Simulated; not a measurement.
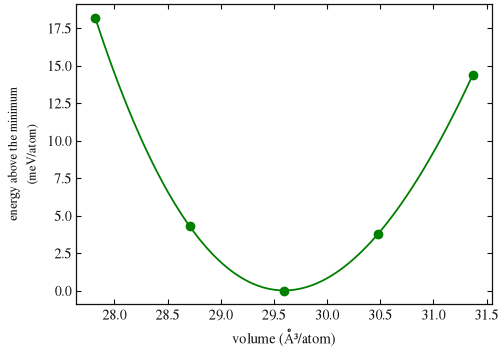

The figure shows the energy above the minimum against volume.

Method: third-order Birch-Murnaghan fit to density functional energies at scaled volumes of the given relaxed cell, shape and atoms relaxed at each volume (as far as symmetry leaves them free); energies count from the fitted minimum; plane waves with PAW datasets, Γ-centred k mesh. Level: PBE, no spin polarisation.

For which of these solids was it computed?
A. ZrS₂, P-3m1 (No. 164)
B. TaSi₂, P6_222 (No. 180)
C. InAs, F-43m (No. 216)

Answer. C, InAs: energy above the minimum from 0.0 meV/atom to 18.2 meV/atom, V0 29.6 Å³/atom, B0 48.4 GPa. The others give: TaSi₂, energy above the minimum from 0.0 meV/atom to 33.6 meV/atom, V0 14.66 Å³/atom, B0 183 GPa; ZrS₂, energy above the minimum from 0.0 meV/atom to 1.1 meV/atom, V0 26.54 Å³/atom, B0 2.22 GPa.

For InAs, limits of the calculation: the gap is small or closes, and spin-orbit coupling could change it.

For ZrS₂, limits of the calculation: pressure derivative unusual; weakly bound, no dispersion correction.

Timing: 15 of the runs behind this (inputs of 2 to 9 atoms) took 1.4 to 41 s of wall time each (median 14 s), on 1 to 4 threads of AMD EPYC 7R13 (Zen 3) or Intel Xeon 6975P-C (Granite Rapids). The hosts were shared with other jobs. The program was a development build.
